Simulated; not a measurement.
**Geometry relaxation of Ba₆Lu₂W₃O₁₈ (part 1 of 4)**

Ba₆Lu₂W₃O₁₈ (R-3m, 29 atoms in the cell), computed with DFT, PBE, plane-wave PAW, default files, scalar-relativistic, no spin polarisation.

The structure derives from an entry of the Crystallography Open Database. It belongs to a series of runs on one base structure; here: ions relaxed at fixed cell.

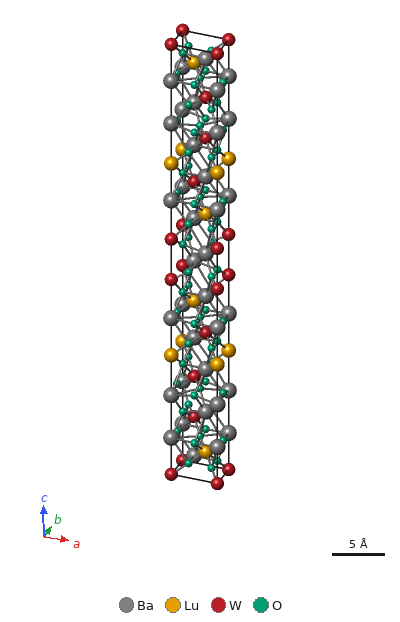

**Figure 1.** The structure as given in the input (ball-and-stick view of the cell 3 times as large as that of the calculation, set on its symmetry axes, seen slightly off an axis).

Key numbers:

- outcome: converged
- space group (tolerance 0.01 Å): R-3m (166)
- electrons treated: 260
- free energy: −106568.9159 eV
- Fermi energy: 11.619 eV
- gap on the k-point mesh: 2.73 eV
- pressure: 3.33 GPa
- final volume: 420.36 Å³
- field gradient V_zz (10²¹ V/m²): Ba 0.0515, Ba 0.0515, Ba −3.77, Ba −3.77, Ba −0.18, Ba −0.18, Lu 2.68, Lu 2.68 (the first 8 of 29 sites)
- largest force (length of the vector) at the end: 0.012 eV/Å
- final cell: a = 14.585 Å, b = 14.585 Å, c = 14.585 Å, α = 23.13°, β = 23.13°, γ = 23.13°
- hardware: 1 thread of Arm Neoverse V2, 24 GiB of memory available, shared host
- wall time: 13 min
- peak memory: 1.3 GiB

The source structure is a doubtful database entry. Warnings of the run: the field gradients leave out spin–orbit coupling; the SCF threshold is looser than advised for the printed stress. Spin–orbit coupling is left out, which matters for W.

The input:
```yaml
crystal:
  lattice:
    - [2.9245, 1.6884608622, 14.1883333333]
    - [-2.9245, 1.6884608622, 14.1883333333]
    - [0.0, -3.3769217245, 14.1883333333]
  atoms:
    - { symbol: Ba, position: [0.184, 0.184, 0.184] }
    - { symbol: Ba, position: [0.816, 0.816, 0.816] }
    - { symbol: Ba, position: [0.363, 0.363, 0.363] }
    - { symbol: Ba, position: [0.637, 0.637, 0.637] }
    - { symbol: Ba, position: [0.085, 0.085, 0.085] }
    - { symbol: Ba, position: [0.915, 0.915, 0.915] }
    - { symbol: Lu, position: [0.277, 0.277, 0.277] }
    - { symbol: Lu, position: [0.723, 0.723, 0.723] }
    - { symbol: W, position: [0.0, 0.0, 0.0] }
    - { symbol: W, position: [0.453, 0.453, 0.453] }
    - { symbol: W, position: [0.547, 0.547, 0.547] }
    - { symbol: O, position: [0.306, 0.805, 0.306] }
    - { symbol: O, position: [0.306, 0.306, 0.805] }
    - { symbol: O, position: [0.805, 0.306, 0.306] }
    - { symbol: O, position: [0.694, 0.195, 0.694] }
    - { symbol: O, position: [0.195, 0.694, 0.694] }
    - { symbol: O, position: [0.694, 0.694, 0.195] }
    - { symbol: O, position: [0.861, 0.36, 0.861] }
    - { symbol: O, position: [0.861, 0.861, 0.36] }
    - { symbol: O, position: [0.36, 0.861, 0.861] }
    - { symbol: O, position: [0.139, 0.64, 0.139] }
    - { symbol: O, position: [0.64, 0.139, 0.139] }
    - { symbol: O, position: [0.139, 0.139, 0.64] }
    - { symbol: O, position: [0.417, 0.916, 0.417] }
    - { symbol: O, position: [0.417, 0.417, 0.916] }
    - { symbol: O, position: [0.916, 0.417, 0.417] }
    - { symbol: O, position: [0.583, 0.084, 0.583] }
    - { symbol: O, position: [0.084, 0.583, 0.583] }
    - { symbol: O, position: [0.583, 0.583, 0.084] }
kpoints:
  mp_grid: { grid: [4, 4, 4] }
scf:
  occupations: { method: fermi_dirac, width: 0.02 }
hamiltonian:
  xc: pbe
  pseudopotentials: { kind: paw }
output:
  forces: true
  stress: true
  populations: true
  efg:
    quadrupole_moments_barn: { Ba: 0.236, Lu: 3.49, O: -0.02558 }
    contact_densities: true
  write_density: true
  write_potential: true
  elf: true
  volumetric_format: npy
relax:
  f_tol: 0.02
  max_steps: 60
```

Launched with:
```bash
dft run input.yaml --threads 1 --pin off --max-ram 3072MiB --backend cpu --events-out ev --progress --plain --runs-dir out
```

Output:
```
Warning: output.stress: scf.convergence.dr2_threshold = 1e-7 eV (the SCF's general default) is looser than the 2.9e-9 eV advised for a printed stress (1e-10 eV for each atom of the cell: 29). What an SCF threshold leaves in a stress goes as its square root, and in the free energy as the threshold itself, and one threshold admits the most on a small cell: of the crystals measured, under no hybrid functional and no lock of the moments, on runs that ended without the residual-converged pass, on stresses that held no estimate of that error, the worst erred by over 100 MPa in a component at 1e-7 eV an atom and by under 5 at 1e-10. Every solve of this run answers to scf.convergence.dr2_threshold, and the tensor of one is reported: a single SCF on the reported geometry and on this run's grids (its basis.xc_grid and basis.ecutrho_ratio typed), with scf.convergence.dr2_threshold at 2.9e-9 eV or tighter, prints it and tightens no other solve. Else set scf.convergence.dr2_threshold to 2.9e-9 eV or tighter. The threshold is an SCF's pass mark: one that does not reach it within its budget of iterations ends unconverged, or closes short of it on a stop that the run arms, and scf.convergence.dr2_threshold's page says what that costs each kind of run
basis.fft_grid_basis auto: the FFT boxes are laid along the combinations [[1, -1, 0], [0, 1, 0], [0, -1, 1]] of the cell's own vectors, 5.849, 14.585 and 5.849 Å long. The dense box has 40×100×40 points. Along the cell's own vectors, as sized, it would have 100×100×100, 6.25 times as many. Of the 12 symmetry operations that the crystal satisfies within crystal.symmetry.tolerance (time reversal apart; of a slab, those that keep its plane) the dense box along the cell's own vectors carries 12, and the one as laid loses 8 of those. basis.fft_grid_basis: typed keeps the cell's own vectors: state it where this run's energies or levels are differenced outside the engine with another run's, or held beside a run that keeps those vectors. Those combinations have planes normal to reciprocal vector 3, as the cell's own vectors have. Each planar average written beside output.write_density, output.write_potential has a row for each plane of the box: 40. The volumetric files lie along those combinations, not along the cell's own vectors: a cube or XSF file states them, and fields.json those of NumPy files.
Lu: projections on atomic orbitals take those of the free atom [Kr 4d10] 4f14 5s2 5p6 5d1 6s2, of charge +0.00 (hamiltonian.pseudopotentials.projection_atoms); the dataset's partial waves leave at most 5.1e-5 of an orbital's norm unspanned inside its sphere
Ba, Lu, W: output.efg is read without spin–orbit coupling, which moves field gradients at and beside such atoms by some per cent and up to a factor of two; PAW files take it under magnetization.noncollinear and magnetization.spin_orbit
Engine: dft, aarch64-unknown-linux-gnu
Pseudopotentials: kind: paw
Pseudopotential: Ba, paw, valence charge 10, recommended cutoff 420 eV (normal), Ba.paw
Pseudopotential: Lu, paw, valence charge 25, recommended cutoff 420 eV (normal), Lu.paw
Pseudopotential: W, paw, valence charge 14, recommended cutoff 420 eV (normal), W.paw
Pseudopotential: O, paw, valence charge 6, recommended cutoff 420 eV (normal), O.paw
Functional definition: PBE
  parameter kappa = 0.804
  parameter beta = 0.06672455060314922
  exchange = pbe_x(kappa = kappa, mu = beta*pi^2/3)
  correlation = pbe_c(beta = beta)
Crystal: 29 atoms, lattice volume = 420.364 Å³
Basis set: ecut = 420 eV, 8189 PW (Γ), FFT grids on a1−a2, a2, −a2+a3, exchange–correlation on 80×200×80 points (8 copies of the dense FFT grid, shifted against one another)
Bands: 159, of which v1, the nominal top of the filled ones, is band 130 counted from 1 (129 counted from 0)
Symmetry: 12 space group operations
Space group: R-3m (ITA 166), of the structure as read, at distance tolerance 7.5e-5 Å
k-points: 13 of 64
Non-local potential: Ba, projectors of the file, l = 0: 3, l = 1: 2, l = 2: 2, l = 3: 2
Non-local potential: Lu, projectors of the file, l = 0: 3, l = 1: 2, l = 2: 2, l = 3: 3
Non-local potential: W, projectors of the file, l = 0: 3, l = 1: 2, l = 2: 2, l = 3: 1
Non-local potential: O, projectors of the file, l = 0: 2, l = 1: 2, l = 2: 1
PAW form: soft (Blöchl's): semilocal exchange-correlation on the pseudo side does not see the compensation charge
PAW one-centre angular grid: Ba, 194 points (default); XC on 64 Gauss nodes
PAW one-centre angular grid: Lu, 590 points (default); XC on 64 Gauss nodes
PAW one-centre angular grid: W, 590 points (default); XC on 64 Gauss nodes
PAW one-centre angular grid: O, 110 points (default); XC on 64 Gauss nodes
Initial density: superposition of atomic densities (neutral atoms: chi_scale 0, normalization atom), corrected by the library's trained network
Initial wavefunctions: pseudopotential atomic-orbital guess
Functional: x = pbe(κ = 0.804, μ = 0.2195149727645171), c = pbe(β = 0.06672455060314922)
SCF iter   1: F=—  HF=-106563.655413 eV  |F-HF|=—  |Δ(HF+E_count)|=         —  Δρ=3.30e-3  dr2=2.53e-1  ethr=1.77e-3  ⟨swp⟩=8.1  Hψ=11367  notcnv=0  defer=64
preconditioner: auto → Resta (q_TF=auto, 2.518 Å⁻¹)  ε∞=5.4  [insulator: Δε(μ)=1.375 eV  Ē_g=13.131 eV  σ=0.020 eV  W_gap=1.00  n_scr=112 (ndim 8)  ℏωp=27.6 eV  f_vac=0.003  D(μ)=0.00/eV (n_scr^D=0)  ε∞_Penn≈5.4]
SCF iter   2: F=—  HF=-106563.635573 eV  |F-HF|=—  |Δ(HF+E_count)|=   1.98e-2  Δρ=1.68e-3  dr2=8.82e-2  ethr=9.74e-5  ⟨swp⟩=3.0  Hψ=3439  notcnv=0  defer=260
SCF iter   3: F=—  HF=-106563.625727 eV  |F-HF|=—  |Δ(HF+E_count)|=   9.85e-3  Δρ=1.03e-3  dr2=4.19e-3  ethr=3.39e-5  ⟨swp⟩=4.1  Hψ=3467  notcnv=0  defer=260
SCF iter   4: F=—  HF=-106563.621143 eV  |F-HF|=—  |Δ(HF+E_count)|=   4.58e-3  Δρ=4.68e-4  dr2=1.02e-3  ethr=1.61e-6  ⟨swp⟩=3.0  Hψ=4555  notcnv=0  defer=260
SCF iter   5: F=—  HF=-106563.620763 eV  |F-HF|=—  |Δ(HF+E_count)|=   3.79e-4  Δρ=1.30e-4  dr2=1.08e-4  ethr=3.93e-7  ⟨swp⟩=2.0  Hψ=3955  notcnv=0  defer=260
SCF iter   6: F=-106563.620744 eV  HF=-106563.620748 eV  |F-HF|=4.12e-6  |Δ(HF+E_count)|=   1.55e-5  Δρ=4.75e-5  dr2=8.68e-6  ethr=3.85e-9  ⟨swp⟩=12.6  Hψ=26394  notcnv=0
SCF 1 converged in 6 iterations: F = -106563.620744 eV  dr2 = 8.68e-6
  greatest PAW one-centre occupation: 1.000 electrons in one spin orbital (limit 2), on the W atom at site 8 (counted from 0), in its partial waves of l = 0
relax step   1: F+E_penalty+E_count = -106563.62074380 eV  Δ(F+E_penalty+E_count) = +0.000e0 eV  max|allowed force component| = 3.778e0 eV/Å  Δτ_max = 0.0000 Å  (6 SCF iters, dr2 threshold 1.00e-5 eV, accepted)
Initial density: handed on by an earlier stage of this run
Initial wavefunctions: those handed on with the density
iter 1 solved again at ethr=1.31e-3 eV; its pass at ethr=3.10e-3 eV (dr2=3.42e0 eV) is discarded
SCF iter   1: F=—  HF=-106569.454658 eV  |F-HF|=—  |Δ(HF+E_count)|=         —  Δρ=2.16e-2  dr2=3.42e0  ethr=1.31e-3  ⟨swp⟩=1.1  Hψ=9642  notcnv=0  defer=240
preconditioner: auto → Resta (q_TF=auto, 2.518 Å⁻¹)  ε∞=5.0  [insulator: Δε(μ)=2.964 eV  Ē_g=13.711 eV  σ=0.020 eV  W_gap=1.00  n_scr=112 (ndim 8)  ℏωp=27.6 eV  f_vac=0.004  D(μ)=0.00/eV (n_scr^D=0)  ε∞_Penn≈5.0]
SCF iter   2: F=—  HF=-106568.883046 eV  |F-HF|=—  |Δ(HF+E_count)|=   5.72e-1  Δρ=9.31e-3  dr2=9.33e-1  ethr=1.31e-3  ⟨swp⟩=3.1  Hψ=3431  notcnv=0  defer=240
SCF iter   3: F=—  HF=-106568.715454 eV  |F-HF|=—  |Δ(HF+E_count)|=   1.68e-1  Δρ=3.34e-3  dr2=1.09e-1  ethr=3.59e-4  ⟨swp⟩=4.0  Hψ=4345  notcnv=0  defer=260
SCF iter   4: F=—  HF=-106568.705522 eV  |F-HF|=—  |Δ(HF+E_count)|=   9.93e-3  Δρ=2.03e-3  dr2=1.66e-2  ethr=4.21e-5  ⟨swp⟩=4.0  Hψ=4374  notcnv=0  defer=260
SCF iter   5: F=—  HF=-106568.686438 eV  |F-HF|=—  |Δ(HF+E_count)|=   1.91e-2  Δρ=7.78e-4  dr2=2.34e-3  ethr=6.37e-6  ⟨swp⟩=3.0  Hψ=5943  notcnv=0  defer=260
SCF iter   6: F=—  HF=-106568.686539 eV  |F-HF|=—  |Δ(HF+E_count)|=   1.00e-4  Δρ=3.55e-4  dr2=4.60e-4  ethr=9.00e-7  ⟨swp⟩=2.5  Hψ=3630  notcnv=0  defer=260
SCF iter   7: F=—  HF=-106568.686658 eV  |F-HF|=—  |Δ(HF+E_count)|=   1.20e-4  Δρ=7.29e-5  dr2=1.67e-5  ethr=1.77e-7  ⟨swp⟩=2.0  Hψ=3482  notcnv=0  defer=260
SCF iter   8: F=-106568.686665 eV  HF=-106568.686665 eV  |F-HF|=4.62e-7  |Δ(HF+E_count)|=   6.92e-6  Δρ=2.03e-5  dr2=1.85e-6  ethr=6.41e-9  ⟨swp⟩=14.6  Hψ=26389  notcnv=0
SCF 2 converged in 8 iterations: F = -106568.686665 eV  dr2 = 1.85e-6
[... from here on the iterations of each SCF are left out, up to the last one ...]
relax step   2: F+E_penalty+E_count = -106568.68666484 eV  Δ(F+E_penalty+E_count) = -5.066e0 eV  max|allowed force component| = 1.421e0 eV/Å  Δτ_max = 0.1949 Å  (8 SCF iters, dr2 threshold 1.00e-4 eV, accepted)
preconditioner: auto → Resta (q_TF=auto, 2.518 Å⁻¹)  ε∞=5.1  [insulator: Δε(μ)=2.532 eV  Ē_g=13.653 eV  σ=0.020 eV  W_gap=1.00  n_scr=112 (ndim 8)  ℏωp=27.6 eV  f_vac=0.003  D(μ)=0.00/eV (n_scr^D=0)  ε∞_Penn≈5.1]
SCF 3 converged in 7 iterations: F = -106568.668740 eV  dr2 = 1.71e-5
relax step   3: F+E_penalty+E_count = -106568.66874006 eV  Δ(F+E_penalty+E_count) = +1.792e-2 eV  max|allowed force component| = 1.346e0 eV/Å  Δτ_max = 0.1885 Å  (7 SCF iters, dr2 threshold 1.00e-4 eV, rejected (line search))
preconditioner: auto → Resta (q_TF=auto, 2.518 Å⁻¹)  ε∞=5.0  [insulator: Δε(μ)=2.795 eV  Ē_g=13.715 eV  σ=0.020 eV  W_gap=1.00  n_scr=112 (ndim 8)  ℏωp=27.6 eV  f_vac=0.002  D(μ)=0.00/eV (n_scr^D=0)  ε∞_Penn≈5.0]
SCF 4 converged in 9 iterations: F = -106568.909572 eV  dr2 = 2.26e-8
relax step   4: F+E_penalty+E_count = -106568.90957205 eV  Δ(F+E_penalty+E_count) = -2.229e-1 eV  max|allowed force component| = 1.403e-1 eV/Å  Δτ_max = 0.0919 Å  (9 SCF iters, accepted)
preconditioner: auto → Resta (q_TF=auto, 2.518 Å⁻¹)  ε∞=5.0  [insulator: Δε(μ)=2.692 eV  Ē_g=13.710 eV  σ=0.020 eV  W_gap=1.00  n_scr=112 (ndim 8)  ℏωp=27.6 eV  f_vac=0.002  D(μ)=0.00/eV (n_scr^D=0)  ε∞_Penn≈5.0]
SCF 5 converged in 6 iterations: F = -106568.914693 eV  dr2 = 2.87e-7
relax step   5: F+E_penalty+E_count = -106568.91469254 eV  Δ(F+E_penalty+E_count) = -5.120e-3 eV  max|allowed force component| = 9.601e-2 eV/Å  Δτ_max = 0.0187 Å  (6 SCF iters, dr2 threshold 1.23e-6 eV, accepted)
preconditioner: auto → Resta (q_TF=auto, 2.518 Å⁻¹)  ε∞=5.0  [insulator: Δε(μ)=2.707 eV  Ē_g=13.712 eV  σ=0.020 eV  W_gap=1.00  n_scr=112 (ndim 8)  ℏωp=27.6 eV  f_vac=0.002  D(μ)=0.00/eV (n_scr^D=0)  ε∞_Penn≈5.0]
SCF 6 converged in 6 iterations: F = -106568.915494 eV  dr2 = 4.48e-8
relax step   6: F+E_penalty+E_count = -106568.91549359 eV  Δ(F+E_penalty+E_count) = -8.010e-4 eV  max|allowed force component| = 8.202e-2 eV/Å  Δτ_max = 0.0061 Å  (6 SCF iters, dr2 threshold 5.76e-7 eV, accepted)
preconditioner: auto → Resta (q_TF=auto, 2.518 Å⁻¹)  ε∞=5.0  [insulator: Δε(μ)=2.737 eV  Ē_g=13.712 eV  σ=0.020 eV  W_gap=1.00  n_scr=112 (ndim 8)  ℏωp=27.6 eV  f_vac=0.002  D(μ)=0.00/eV (n_scr^D=0)  ε∞_Penn≈5.0]
SCF 7 converged in 6 iterations: F = -106568.915898 eV  dr2 = 1.86e-7
relax step   7: F+E_penalty+E_count = -106568.91589800 eV  Δ(F+E_penalty+E_count) = -4.044e-4 eV  max|allowed force component| = 1.215e-2 eV/Å  Δτ_max = 0.0058 Å  (6 SCF iters, dr2 threshold 3.15e-6 eV, accepted)
iter 1 solved again at ethr=7.16e-11 eV; its pass at ethr=3.10e-3 eV (dr2=1.86e-7 eV) is discarded
SCF iter   1: F=—  HF=-106568.915937 eV  |F-HF|=—  |Δ(HF+E_count)|=         —  Δρ=6.66e-6  dr2=1.86e-7  ethr=7.16e-11  ⟨swp⟩=1.0  Hψ=4947  notcnv=0  defer=260
preconditioner: auto → Resta (q_TF=auto, 2.518 Å⁻¹)  ε∞=5.0  [insulator: Δε(μ)=2.733 eV  Ē_g=13.711 eV  σ=0.020 eV  W_gap=1.00  n_scr=112 (ndim 8)  ℏωp=27.6 eV  f_vac=0.002  D(μ)=0.00/eV (n_scr^D=0)  ε∞_Penn≈5.0]
iter 2 did not close the SCF: its close was put off for the readings that it lacked (scf_convergence_deferred on its scf_iter line)
SCF iter   2: F=-106568.915898 eV  HF=-106568.915898 eV  |F-HF|=1.25e-8  |Δ(HF+E_count)|=   3.89e-5  Δρ=4.33e-6  dr2=8.88e-8  ethr=7.16e-11  ⟨swp⟩=2.0  Hψ=3458  notcnv=0  defer=260
iter 3 did not close the SCF: its close was put off for the readings that it lacked (scf_convergence_deferred on its scf_iter line)
SCF iter   3: F=-106568.915898 eV  HF=-106568.915898 eV  |F-HF|=3.36e-8  |Δ(HF+E_count)|=   1.61e-8  Δρ=1.83e-6  dr2=1.25e-8  ethr=3.42e-11  ⟨swp⟩=3.0  Hψ=3808  notcnv=0  defer=260
iter 4 did not close the SCF: its close was put off for the readings that it lacked (scf_convergence_deferred on its scf_iter line)
SCF iter   4: F=-106568.915898 eV  HF=-106568.915898 eV  |F-HF|=9.60e-10  |Δ(HF+E_count)|=   8.29e-9  Δρ=7.08e-7  dr2=2.73e-9  ethr=4.80e-12  ⟨swp⟩=3.0  Hψ=4925  notcnv=0  defer=260
iter 5 did not close the SCF: its close was put off for the readings that it lacked (scf_convergence_deferred on its scf_iter line)
SCF iter   5: F=-106568.915898 eV  HF=-106568.915898 eV  |F-HF|=2.04e-10  |Δ(HF+E_count)|=  6.69e-10  Δρ=4.18e-7  dr2=7.21e-10  ethr=1.05e-12  ⟨swp⟩=3.0  Hψ=3621  notcnv=0  defer=260
SCF iter   6: F=-106568.915898 eV  HF=-106568.915898 eV  |F-HF|=0.00e0  |Δ(HF+E_count)|=  8.73e-11  Δρ=2.01e-7  dr2=5.51e-11  ethr=1.00e-12  ⟨swp⟩=7.9  Hψ=15012  notcnv=0
SCF 8 converged in 6 iterations: F = -106568.915898 eV  dr2 = 5.51e-11
relax step   8: F+E_penalty+E_count = -106568.91589804 eV  Δ(F+E_penalty+E_count) = -4.633e-8 eV  max|allowed force component| = 1.198e-2 eV/Å  Δτ_max = 0.0000 Å  (6 SCF iters, accepted)
```

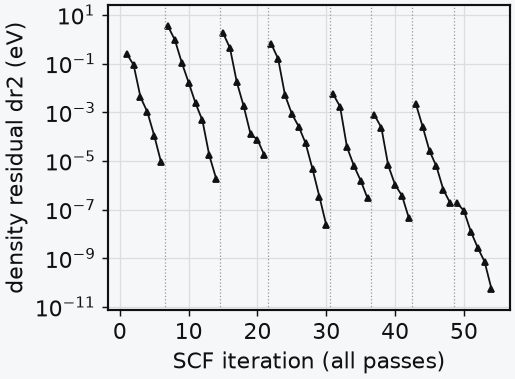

**Figure 2.** Convergence of the self-consistent field: density residual dr2 against the SCF iteration. The dotted lines part the SCF passes of the relaxation: geometry steps, rejected trials and re-solves on a re-selected basis. The 8 passes take 6 to 9 iterations each, 54 in all.
